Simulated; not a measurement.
Input of the run:

```
crystal:
  lattice:
    - [2.4488173384, 0.0, 0.0]
    - [0.0, 3.4631506917, 0.0]
    - [0.0, 0.0, 24.7952693535]
  atoms:
    - { symbol: Ni, position: [0.5, 0.5, 0.3024770529], spin: 0.73 }
    - { symbol: Ni, position: [0.0, 0.0, 0.3518577897], spin: 0.73 }
    - { symbol: Ni, position: [0.5, 0.5, 0.4012385265], spin: 0.73 }
    - { symbol: Ni, position: [0.0, 0.0, 0.4506192632], spin: 0.73 }
    - { symbol: Ni, position: [0.5, 0.5, 0.5], spin: 0.73 }
    - { symbol: Ni, position: [0.0, 0.0, 0.5493807368], spin: 0.73 }
    - { symbol: Ni, position: [0.5, 0.5, 0.5987614735], spin: 0.73 }
    - { symbol: Ni, position: [0.0, 0.0, 0.6481422103], spin: 0.73 }
    - { symbol: Ni, position: [0.5, 0.5, 0.6975229471], spin: 0.73 }
basis:
  ecutwfc: 420
kpoints:
  mp_grid: { grid: [14, 10, 1] }
hamiltonian:
  xc: pbesol
scf:
  occupations: { method: gaussian, width: 0.1 }
output:
  forces: true
  eigenvalues: true
  populations: true
  write_density: true
  write_potential: true
  elf: true
  volumetric_format: npy
magnetization:
  spin_polarized: true
relax:
  adjacent_minimum: "off"
  f_tol: 0.02
  max_steps: 60
efield:
  axis: 3
  dipole_correction: true
  ramp_width: 0.04
checkpoint:
  read: start.run
  write: ck
  compress: false
  write_wavefunctions: false
  write_every: 100000
```

Run as:
```bash
dft run input.yaml --threads 2 --pin off --max-ram 5120MiB --backend cpu --events-out ev --progress --plain --runs-dir out
```

What does the potential across the slab give for the work function?

The work function is 4.65 eV, the same on both faces. The two vacuum levels agree, so the slab has no net dipole along its normal. The outermost atoms are 9.6 Å apart, which leaves 15.2 Å of vacuum in a cell 24.8 Å high.

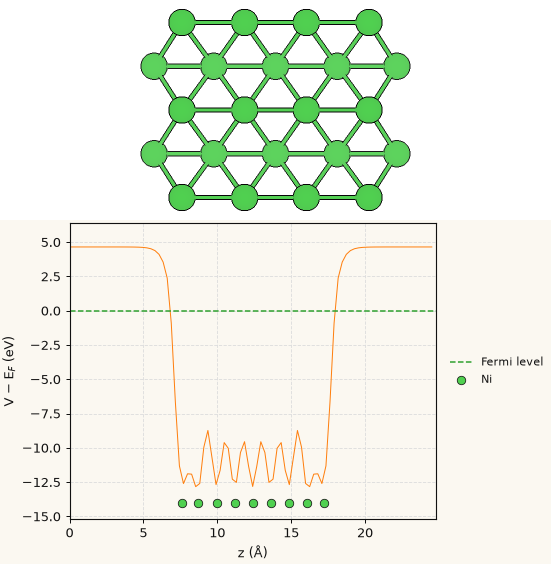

Plane-averaged electrostatic potential energy of an electron across the slab; circles at the bottom mark the heights of the atoms (positions after relaxation). The structure is drawn too.

The PBEsol relaxation behind this (9 atoms in its input) took 17 min (wall time) on 2 threads of Arm Neoverse V2, with a peak memory of 1.5 GiB. The host was shared, and the program was a development build.
